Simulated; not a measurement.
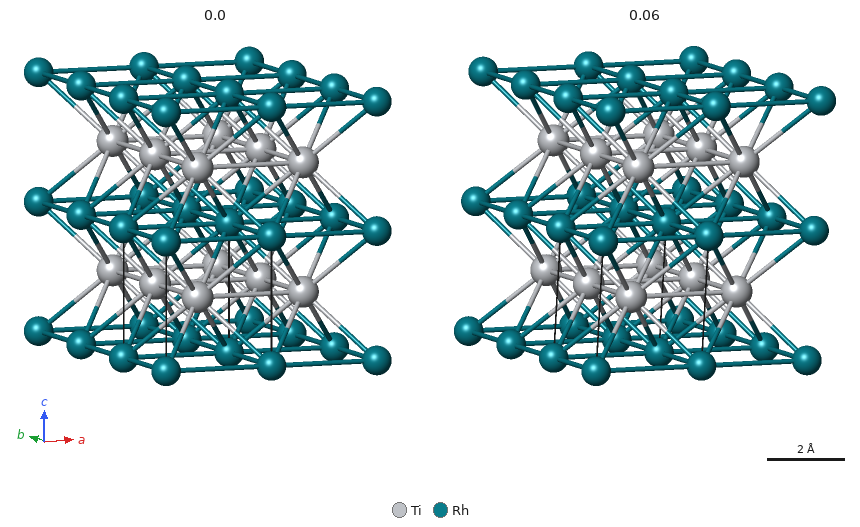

Crystalline TiRh (set up in P4/mmm), under shear of c along a (cell held, atoms fixed by symmetry), with energies (extrapolated to zero smearing) counted from the relaxed crystal, which is the row at zero. The picture shows the first and the last member. The picture is a ball-and-stick view of the cell of the calculation, repeated 2 × 3 × 2 with one cell outlined, seen slightly off an axis.

Computed with an electronic-structure code: DFT PBE, scalar-relativistic, plane waves, PAW. Settings: plane-wave cutoff 420 eV; k-point mesh 14 × 14 × 12; occupations gaussian; smearing width 0.1 eV; no spin polarisation.

| strain | energy (meV/atom) | a (Å) | c (Å) |
| --- | --- | --- | --- |
| 0.0 | 0.00 | 2.966 | 3.407 |
| 0.01 | ? | ? | ? |
| 0.02 | 0.86 | 2.966 | 3.407 |
| 0.03 | 1.93 | 2.966 | 3.408 |
| 0.04 | 3.41 | 2.966 | 3.409 |
| 0.06 | 7.73 | 2.966 | 3.413 |

**Estimate the missing row from the others, and compare with the calculation.**

A parabola through three neighbouring rows (0.0, 0.02, 0.03) gives, with Lagrange weights, (0.3333)(0.00) + (1.0000)(0.86) + (−0.3333)(1.93) = 0.22 meV/atom. The calculation gives 0.22 meV/atom (a = 2.966 Å, c = 3.407 Å). The estimate is right to the digits shown. From the first member to the last: Rh–Ti 2.702 → 2.759 Å, Rh–Ti 2.702 → 2.647 Å.

The whole series:

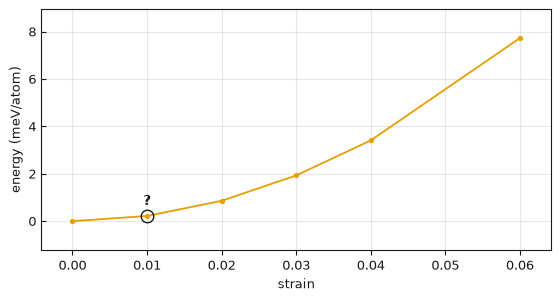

Timing: 6 of the runs behind this (PBE single point; inputs of 2 atoms) took 5.9 to 15 s of wall time each (median 14 s), on one thread (processor not recorded). Launch command: `dft run input.yaml --threads 1 --pin off --max-ram 1331MiB --backend cpu --events-out ev --progress --plain --runs-dir out`. The program was a development build.
